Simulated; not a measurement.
TaCo₃

```cif
data_structure
_symmetry_space_group_name_H-M 'P 1'
_symmetry_Int_Tables_number 1
_cell_length_a 3.5951
_cell_length_b 3.5951
_cell_length_c 3.5951
_cell_angle_alpha 90.000
_cell_angle_beta 90.000
_cell_angle_gamma 90.000
_cell_volume 46.47
loop_
_atom_site_label
_atom_site_type_symbol
_atom_site_fract_x
_atom_site_fract_y
_atom_site_fract_z
_atom_site_occupancy
Ta1 Ta 0.00000 0.00000 0.00000 1
Co1 Co 0.50000 0.50000 0.00000 1
Co2 Co 0.50000 0.00000 0.50000 1
Co3 Co 0.00000 0.50000 0.50000 1
```

Space group Pm-3m; computed pressure about 9 GPa in this cell; the program warned that a starting moment wasn't kept; spin-polarised, but the moments vanished.

Computed with Kohn-Sham DFT of a periodic cell, PBE, built-in PAW.

What can the converged valence pseudo-density and electron localisation function tell about the bonding?

Answer. Ta–Co (2.54 Å): ρ at the midpoint is about 0.39 e/Å³; the ELF is about 0.25 at the midpoint; no shared electron pair shows on this line.

Metal or insulator at this level of theory?

Answer. It has no gap at the Fermi level in this calculation.

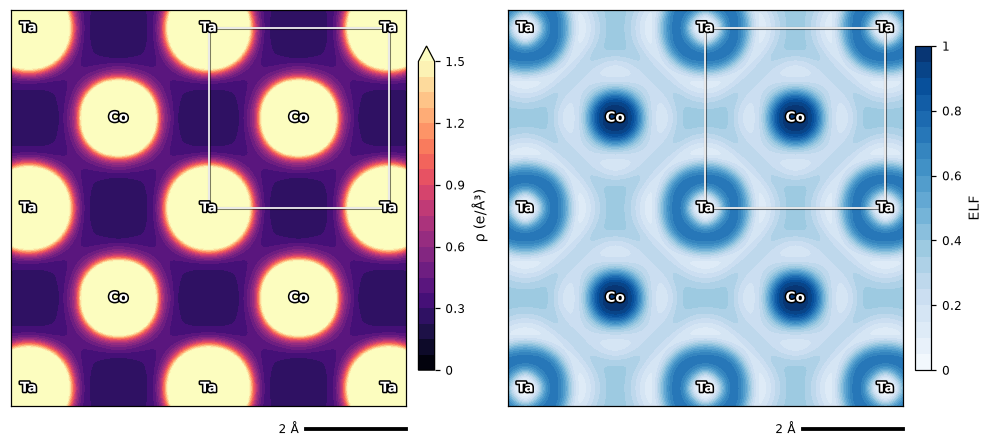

Computed valence pseudo-density and electron localisation function on the (001) plane of the conventional cell, in this order. 

Time and hardware: the PBE single point behind this (4 atoms in its input) took 8.5 s of wall time on 2 threads of Intel Xeon at 2.7 GHz, with a peak memory of 0.45 GiB. The command was `dft run input.yaml --threads 2 --pin off --max-ram 5120MiB --backend cpu --events-out ev --progress --plain --runs-dir out`. The host was shared, and the program was a development build.
